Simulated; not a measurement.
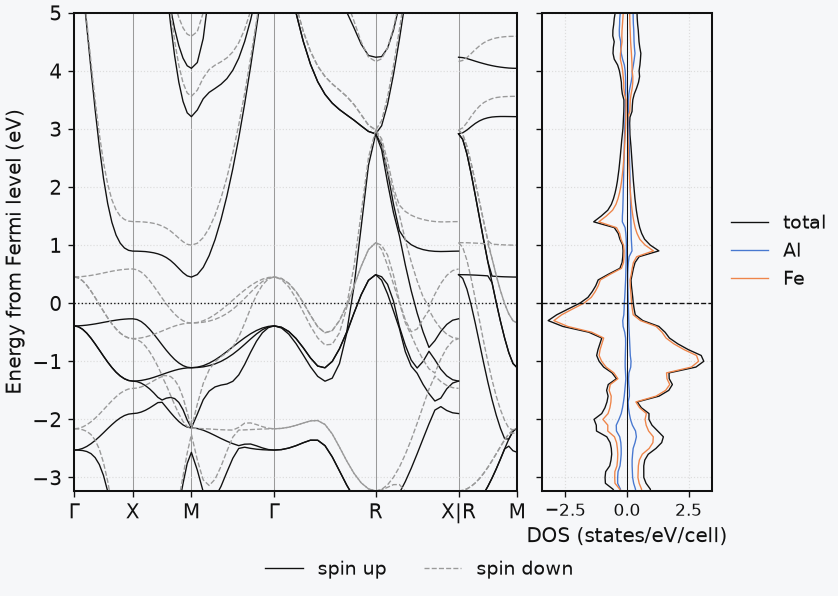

Write a caption that states what the plot shows.

Band structure and density of states of AlFe, space group Pm-3m, 2 atoms in the cell. Method: DFT PBE, scalar-relativistic, plane waves, PAW, spin-polarised, 20×20×20 k mesh, 420 eV cutoff, Gaussian smearing of 0.1 eV. Energies are counted from the Fermi level. The partial curves are projected on Löwdin-orthogonalised atomic shells. Spin-down states are drawn negative.

A metal: 3 spin-up and 3 spin-down bands cross the Fermi level along this path. Bands cross the Fermi level on every line of the path. The density of states at the Fermi level isn't well fixed here: it changes fast, and within 0.3 eV it runs from 1.4 to 3.8 per eV and cell. By projected weight, the states within 0.3 eV of the Fermi level are Fe almost alone.

The run behind this (2 atoms in its input, 2 SCF iterations) needed 34 s of wall time on one thread of Arm Neoverse V1, with a peak memory of 0.43 GiB. The host was shared with other jobs. The program was a development build.
